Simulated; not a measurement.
# Calculations on TaS$_{2}$

### Relaxation

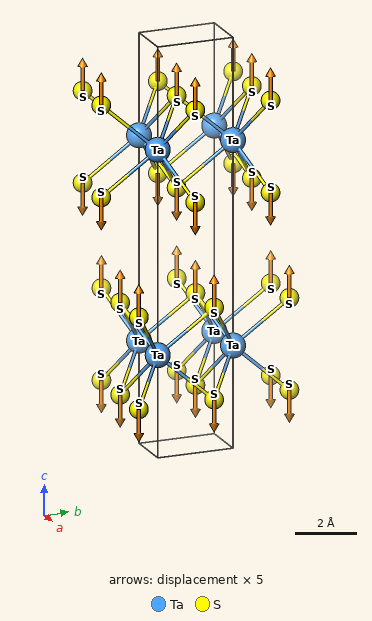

This is a relaxation of solid TaS2 (set up in P6_3/mmc). The starting structure is drawn; orange arrows show the displacements (the part carried along by the change of the cell is left out), magnified 5 times.

A ball-and-stick model of the cell of the calculation, seen slightly off an axis.

Case: relaxed at 3 GPa.

Level of theory: DFT PBE, scalar-relativistic, plane waves, PAW. Set-up: plane-wave cutoff 420 eV; k-point mesh 12 × 12 × 4; occupations gaussian; smearing width 0.1 eV; target pressure 3 GPa; no spin polarisation; cell and atoms relaxed; force threshold 0.008 eV/Å; at most 50 steps.

Question: Which element moves most?

Answer: Sulfur: up to 0.22 Å, against 0.00 Å for tantalum.

Question: Describe the change and its energy.

Answer: The largest moves relative to the cell, 0.22 Å, are those of S atoms. Ta stays in place. Cell: a = b 3.309 → 3.308 Å (0.0 %), c 13.816 → 11.969 Å (−13.4 %). Volume −13.4 %. Among the contacts that change: S–Ta 2.459 → 2.470 Å. The space group stays P6_3/mmc (No. 194). The energy rises by 13.4 meV per atom in 5 accepted moves (6 points after the start). With the target pressure of 3 GPa, the enthalpy E + pV changes by −41.5 meV per atom. The largest force component goes from 0.44 to 0.0019 eV/Å. The pressure goes from 3.37 to 3.00 GPa. At 1 point the geometry stayed and the basis and grid were re-selected for the new cell (energy shift of 0.2 meV per atom at most each time).

Limits of the set-up: without a dispersion correction the spacing of layers or molecules that only dispersion holds together is unreliable.

### Relaxation

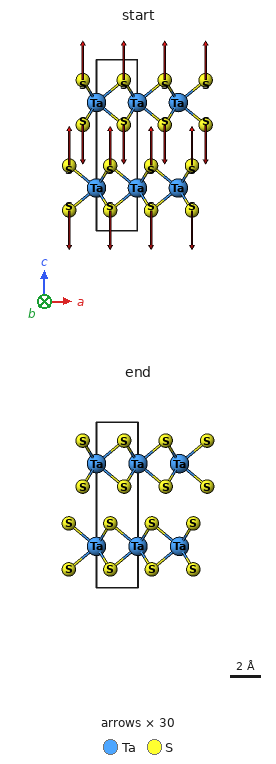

The structure of crystalline TaS$_{2}$ (set up in P6_3/mmc) before (top) and after (bottom) a relaxation, at one scale. The red arrows give the displacements (the part carried along by the change of the cell is left out), 30 times their true length.

Style: ball-and-stick. Shown: the cell of the calculation, repeated 2 × 1 × 1 with one cell outlined, along the b axis.

Case: relaxed at 8 GPa.

The calculation used DFT PBE, scalar-relativistic, plane waves, PAW. Settings: plane-wave cutoff 420 eV; k-point mesh 12 × 12 × 4; occupations gaussian; smearing width 0.1 eV; target pressure 8 GPa; no spin polarisation; cell and atoms relaxed; force threshold 0.008 eV/Å; at most 50 steps.

**Summarise the run.**

The energy falls by 34.5 meV per atom in 4 accepted moves (5 points after the start). With the target pressure of 8 GPa, the enthalpy E + pV changes by −38.5 meV per atom. Largest force component: 1.3 eV/Å at the start, 0.00069 eV/Å at the end. The pressure goes from 16.37 to 7.98 GPa. The SCF was repeated once at an unchanged geometry on a basis and grid sized afresh for the cell, which shifted the energy by less than 0.05 meV per atom at most. The largest moves relative to the cell, 0.091 Å, are those of S atoms. Ta stays in place. Cell: a = b 3.221 → 3.266 Å (+1.4 %), c 11.654 → 11.282 Å (−3.2 %). Volume −0.5 %. Some distances before and after: S–Ta 2.405 → 2.452 Å, Ta–Ta 3.221 → 3.266 Å. The space group stays P6_3/mmc (No. 194). The run took 110 s on 1 thread of Arm Neoverse N1, with other jobs on the host, peak memory 0.45 GiB.

Limits of the set-up: without a dispersion correction the spacing of layers or molecules that only dispersion holds together is unreliable.

### A change

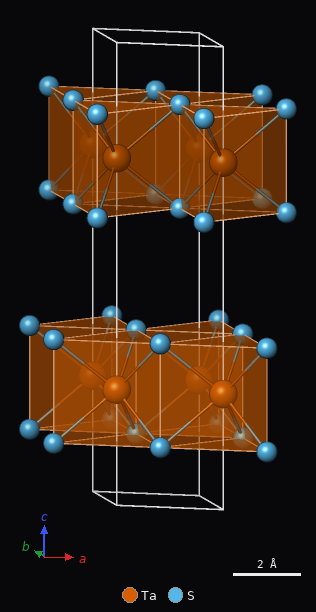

This is a crystal of TaS2 (set up in P6_3/mmc). A polyhedral model of the cell of the calculation, seen slightly off an axis.

All numbers below come from an electronic-structure code, DFT PBE, scalar-relativistic, plane waves, PAW. Set-up: plane-wave cutoff 420 eV; k-point mesh 12 × 12 × 4; occupations gaussian; smearing width 0.1 eV; no spin polarisation.

Change: The crystal is put under a hydrostatic pressure of 15 GPa. Cell and atoms are relaxed at that pressure.

Question: What does the calculation give for the changed structure?

Answer: Energy change: +151 meV per atom. The pressure goes from 0.0 to 15.0 GPa. The drawn cell changes as follows: a = b 3.340 → 3.215 Å (−3.8 %), c 13.946 → 10.858 Å (−22.1 %); the volume changes by −27.9 %. The largest moves relative to the cell, 0.35 Å, are those of S atoms. Ta stays in place. Near-neighbour distances before and after: S–Ta 2.483 → 2.430 Å. The space group stays P6_3/mmc (No. 194).

The changed structure in the same view:

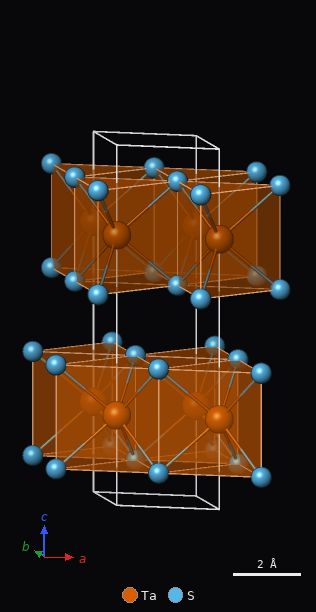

Limits of the set-up: without a dispersion correction the spacing of layers or molecules that only dispersion holds together is unreliable.
